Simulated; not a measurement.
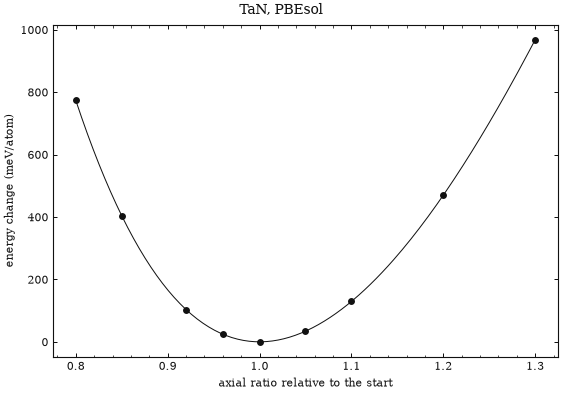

Method: deformation of a crystal at fixed volume, lengths along the axis scaled against those across it, fractional coordinates fixed, by plane-wave density functional theory with PAW datasets, free energies less that of the undisturbed cell; scalar-relativistic. Level: PBEsol, no spin polarisation.

- wave cutoff: 420 eV
- k mesh: 24×24×24
- occupations: Gaussian
- smearing width: 0.15 eV
- k shift: (0, 0, 0) (mesh steps)
- start: relaxed
- path: axial
- axis direction: (0, 0, 1) (Cartesian unit vector)

Starting cell:
```yaml
crystal:
  lattice:
    - [2.92399, 0.00000, 0.00000]
    - [-1.46199, 2.53225, 0.00000]
    - [0.00000, 0.00000, 2.87073]
  atoms:
    - { symbol: Ta, position: [0.33333, 0.66667, 0.50000] }
    - { symbol: N, position: [0.00000, 0.00000, 0.00000] }
```

Energy change against relative axial ratio for TaN, space group P-6m2 (No. 187).

The energy change is 774 meV/atom at relative axial ratio 0.80 and 968 meV/atom at 1.30; the lowest computed point is at relative axial ratio 1.00 (0 meV/atom).

Caveats: the atomic fractions, and in a volume scan the shape, are frozen while scaling, which makes layered, chain and framework solids too stiff.

Time and hardware: 9 of the runs behind this (PBEsol single point; inputs of 2 atoms) needed 8.4 to 13 s of wall time each (median 12 s), on one thread of Intel Xeon 6975P-C (Granite Rapids). Launch command: `dft run input.yaml --threads 1 --pin off --max-ram 2560MiB --backend cpu --events-out ev --progress --plain --runs-dir out`. The hosts were shared, so the times are rough. The program was a development build.
